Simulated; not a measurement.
System: Na4HgP2, space group R-3m, 7 atoms in the cell.

```cif
data_structure
_symmetry_space_group_name_H-M 'R-3m:H'
_symmetry_Int_Tables_number 166
_cell_length_a 5.0720
_cell_length_b 5.0720
_cell_length_c 25.7722
_cell_angle_alpha 90.000
_cell_angle_beta 90.000
_cell_angle_gamma 120.000
_cell_volume 574.17
loop_
_atom_site_label
_atom_site_type_symbol
_atom_site_symmetry_multiplicity
_atom_site_Wyckoff_symbol
_atom_site_fract_x
_atom_site_fract_y
_atom_site_fract_z
_atom_site_occupancy
Na1 Na 6 c 0.00000 0.00000 0.20750 1
Hg1 Hg 3 a 0.00000 0.00000 0.00000 1
P1 P 6 c 0.00000 0.00000 0.09330 1
Na2 Na 6 c 0.33333 0.66667 0.06857 1
```

Method: DFT with PBE, PAW plane waves, no spin polarisation, 6×6×6 k mesh, 420 eV cutoff.

What does the calculation give for the electronic structure? The path is Γ–T–H2–H0–L–Γ–S0–S2–F–Γ.

The bands leave a gap. The gap along this path is 0.87 eV and indirect, from the valence-band top at T to the conduction-band bottom at Γ; the smallest direct gap is 1.01 eV, at Γ. Two bands meet at the valence-band top at T: it is doubly degenerate (spin aside). The top valence band spans 1.0 eV and the lowest conduction band 1.4 eV. The direct gaps are 2.04 eV at T, 1.71 eV at F and 1.62 eV at L.

Spin-orbit coupling is left out, which matters for Hg.

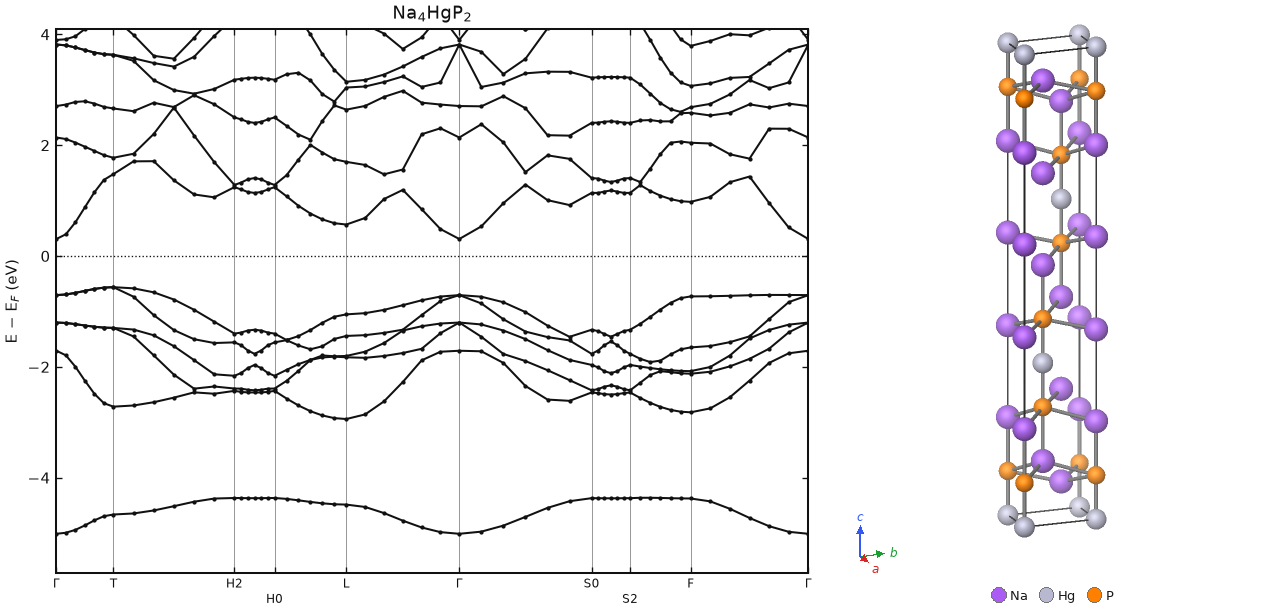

Band structure, beside the structure. Energies are counted from the Fermi level. The path runs straight from each named point to the next. The path has few k points, so lines between them are rough.

Cost: the run behind this (7 atoms in its input) took 83 s of wall time on one thread (processor not recorded). The program was a development build.
